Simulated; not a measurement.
Consider Ga15IrO24 (cell charge +1, with a compensating background) (cell with a defect).

The calculation's input:

```
crystal:
  lattice:
    - [4.824707655, -1.5417565249, 5.7191861549]
    - [6.2274305649, 4.6252695746, 0.0114918237]
    - [-1.4027229099, 6.1670260995, 5.7076943312]
  atoms:
    - { symbol: Ir, position: [0.7490544268, 0.4984154746, 0.0671749946], spin: 2.0 }
    - { symbol: Ga, position: [0.9634973334, 0.2173767198, 0.8353201077] }
    - { symbol: Ga, position: [0.4670566584, 0.7093034437, 0.3301046707] }
    - { symbol: Ga, position: [0.2141801002, 0.9640467344, 0.580268298] }
    - { symbol: Ga, position: [0.0314156741, 0.779553525, 0.1710102179] }
    - { symbol: Ga, position: [0.2822624918, 0.5331164767, 0.9237033886] }
    - { symbol: Ga, position: [0.7868621406, 0.0388953729, 0.4167841319] }
    - { symbol: Ga, position: [0.5322521709, 0.2878925183, 0.6715114804] }
    - { symbol: Ga, position: [0.9060480041, 0.4079855536, 0.4287738471] }
    - { symbol: Ga, position: [0.1637046366, 0.14906591, 0.1704387776] }
    - { symbol: Ga, position: [0.6426652008, 0.6740602823, 0.65789233] }
    - { symbol: Ga, position: [0.3938202458, 0.9209625388, 0.9088773633] }
    - { symbol: Ga, position: [0.8440947083, 0.8484610416, 0.8267428816] }
    - { symbol: Ga, position: [0.0975790627, 0.5846089459, 0.5879670944] }
    - { symbol: Ga, position: [0.5996242973, 0.0860772445, 0.087614373] }
    - { symbol: Ga, position: [0.3545579966, 0.3326151702, 0.3356011461] }
    - { symbol: O, position: [0.4248015612, 0.9118821726, 0.6745620258] }
    - { symbol: O, position: [0.6789663083, 0.6469359859, 0.4330054383] }
    - { symbol: O, position: [0.1787264797, 0.1517182913, 0.9337067697] }
    - { symbol: O, position: [0.9411310227, 0.3657135282, 0.211661576] }
    - { symbol: O, position: [0.3222660253, 0.353071493, 0.5677132448] }
    - { symbol: O, position: [0.5745489259, 0.0959038144, 0.3194667136] }
    - { symbol: O, position: [0.0582913821, 0.5953418725, 0.8300310339] }
    - { symbol: O, position: [0.817758797, 0.8367248931, 0.0688452352] }
    - { symbol: O, position: [0.6396908982, 0.7055745853, 0.8857443664] }
    - { symbol: O, position: [0.9122991547, 0.4349406577, 0.6547588075] }
    - { symbol: O, position: [0.413765278, 0.9321925152, 0.1539831703] }
    - { symbol: O, position: [0.1700166772, 0.1805792464, 0.4065023555] }
    - { symbol: O, position: [0.0887047727, 0.5623838501, 0.3496186537] }
    - { symbol: O, position: [0.3379712405, 0.3130191324, 0.1001023996] }
    - { symbol: O, position: [0.8407109143, 0.8175534925, 0.5959257102] }
    - { symbol: O, position: [0.5870561036, 0.0690002183, 0.8493409606] }
    - { symbol: O, position: [0.7508060265, 0.2382322494, 0.5128410991] }
    - { symbol: O, position: [0.0023606809, 0.9844258211, 0.2558292152] }
    - { symbol: O, position: [0.4921382443, 0.4974307514, 0.7552475874] }
    - { symbol: O, position: [0.2438894807, 0.7441620507, 0.0046637421] }
    - { symbol: O, position: [1.0019456792, 0.009083933, 0.7464617335] }
    - { symbol: O, position: [0.2505231447, 0.7552241124, 0.4968138554] }
    - { symbol: O, position: [0.7494684871, 0.2572441202, 0.9979990274] }
    - { symbol: O, position: [0.5096783047, 0.506022977, 0.2405116355] }
  host:
    lattice:
      - [6.2274305649, -1.5417565249, 0.0114918237]
      - [6.2274305649, 1.5417565249, 0.0114918237]
      - [-1.4027229099, 0.0, 5.7076943312]
    atoms:
      - { symbol: Ga, position: [0.0899134337, 0.0899134337, 0.7947233182] }
      - { symbol: Ga, position: [0.9100865663, 0.9100865663, 0.2052766818] }
      - { symbol: Ga, position: [0.6585007298, 0.6585007298, 0.3141978914] }
      - { symbol: Ga, position: [0.3414992702, 0.3414992702, 0.6858021086] }
      - { symbol: O, position: [0.1634883772, 0.1634883772, 0.1092060601] }
      - { symbol: O, position: [0.8365116228, 0.8365116228, 0.8907939399] }
      - { symbol: O, position: [0.1737013131, 0.1737013131, 0.5643594336] }
      - { symbol: O, position: [0.8262986869, 0.8262986869, 0.4356405664] }
      - { symbol: O, position: [0.4960195698, 0.4960195698, 0.256681363] }
      - { symbol: O, position: [0.5039804302, 0.5039804302, 0.743318637] }
total_charge: 1
basis:
  ecutwfc: 420
  xc_grid: 2
kpoints:
  mp_grid: { grid: [2, 2, 2], shift: [0.5, 0.5, 0.5] }
hamiltonian:
  xc: pbe
scf:
  occupations: { method: gaussian, width: 0.01 }
output:
  forces: true
  stress: false
  eigenvalues: true
  populations: true
  charged_corrections:
    defect_position: [0.71479673, 0.46503013, 0.07992658]
    epsilon:
      - [11.4997, 0.0, -0.5629]
      - [0.0, 11.6472, 0.0]
      - [-0.5629, 0.0, 13.7962]
  write_density: true
  write_potential: true
  elf: true
  volumetric_format: npy
magnetization:
  spin_polarized: true
relax:
  adjacent_minimum: "off"
  f_tol: 0.025
  max_steps: 60
```

Command:

```sh
dft run input.yaml --threads 8 --pin off --max-ram 22528MiB --backend cpu --events-out ev --progress --plain --runs-dir out
```

The fields are those of the relaxed geometry.

Spin-polarised.

Method: DFT PBE, scalar-relativistic, plane waves, PAW.

Predict the valence pseudo-density, electron localisation function and spin density between the atoms.

Answer. Ir–O (1.89 Å): ρ is about 1.2 e/Å³ halfway; the ELF peaks at about 0.80 in the valence shell of O, 0.6 Å from its nucleus, and is about 0.20 at the midpoint: no shared electron pair shows on this line.
Ga–O (1.93 Å): ρ is about 0.71 e/Å³ halfway; the ELF peaks at about 0.85 in the valence shell of O, 0.6 Å from its nucleus, and is about 0.35 at the midpoint.
Ga–O (1.99 Å): the density is about 0.6 e/Å³ at the midpoint; the ELF peaks at about 0.85 in the valence shell of O, 0.6 Å from its nucleus, and is about 0.35 at the midpoint.
The spin density sits on Ir: +0.4 μB in one cell of 40 atoms, with smaller moments on O (up to +0.14 μB): with much of the spin spread outside that site. The cell of the calculation (40 atoms) carries 1.0 μB of net spin moment.

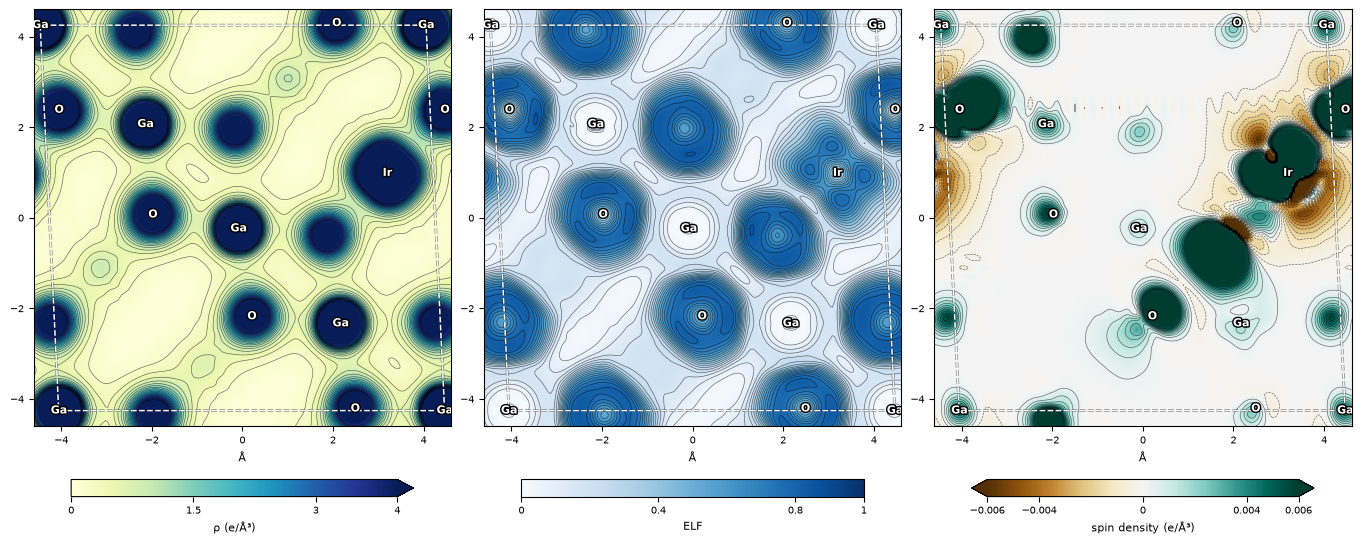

Computed valence pseudo-density, electron localisation function and spin density on the (110) plane of the calculation cell, in this order. Atoms just off the plane (Ga, 0.7 Å away and O, 0.3 Å away) can leave unmarked features too.

In a PAW calculation such maps are meaningful between the atoms, not at the nuclei.

The PBE relaxation behind this (40 atoms in its input) took 6.7 min of wall time on 8 threads of Arm Neoverse V1, with a peak memory of 3.7 GiB. The machine was shared, so the time is rough. The program was a development build.
